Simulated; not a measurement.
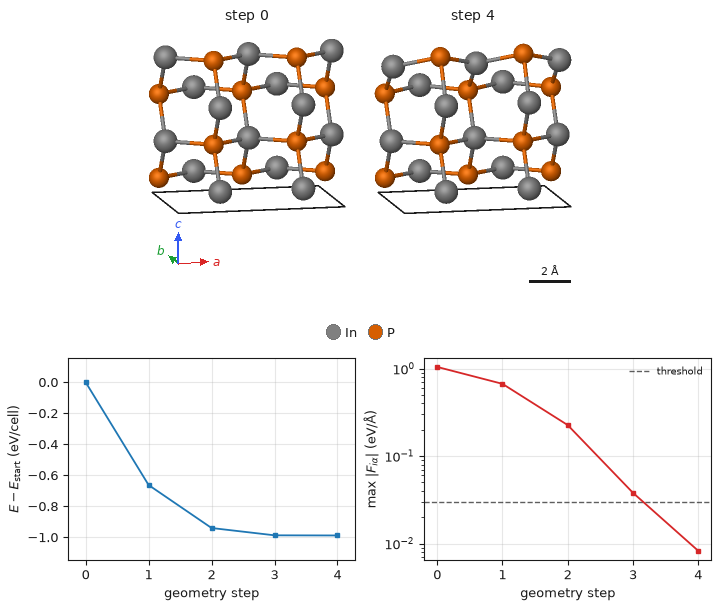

First and last geometry of a constrained relaxation of a slab of composition InP (cut from the F-43m phase), with the history of the run. The picture is a ball-and-stick view of the cell of the calculation, outlined in the plane, without the vacuum (origin shifted), seen slightly off an axis.

Case: clean slab, lower planes held. The slab is the (1 1 0) face of InP. 8 atoms are held fixed.

Method: DFT PBE, scalar-relativistic, plane waves, PAW. Settings: plane-wave cutoff 420 eV; k-point mesh 2 × 3 × 1; occupations gaussian; smearing width 0.05 eV; no spin polarisation; dipole correction; atoms relaxed in a fixed cell; force threshold 0.03 eV/Å; at most 70 steps.

What do the curves and the structures tell?

Answer. It converged. The largest moves, 0.55 Å, are those of In atoms. By element the largest moves are In 0.55 Å, P 0.26 Å. The cell stays as it was. Some distances before and after: In–P 2.581 → 2.657 Å, In–P 2.581 → 2.533 Å, In–P 2.581 → 2.610 Å, In–P 2.581 → 2.590 Å. Bond angles that change, for instance: In–P–In 109.5° → 92.7°, In–P–In 109.5° → 96.2°, P–In–P 109.5° → 122.4°. After 4 geometry steps the energy has fallen by 0.988 eV per cell of the calculation. Largest force component left free by the constraints: 1 eV/Å at the start, 0.0083 eV/Å at the end. The run took 80 s on 4 threads of Arm Neoverse V2, on a shared host, peak memory 1.8 GiB.
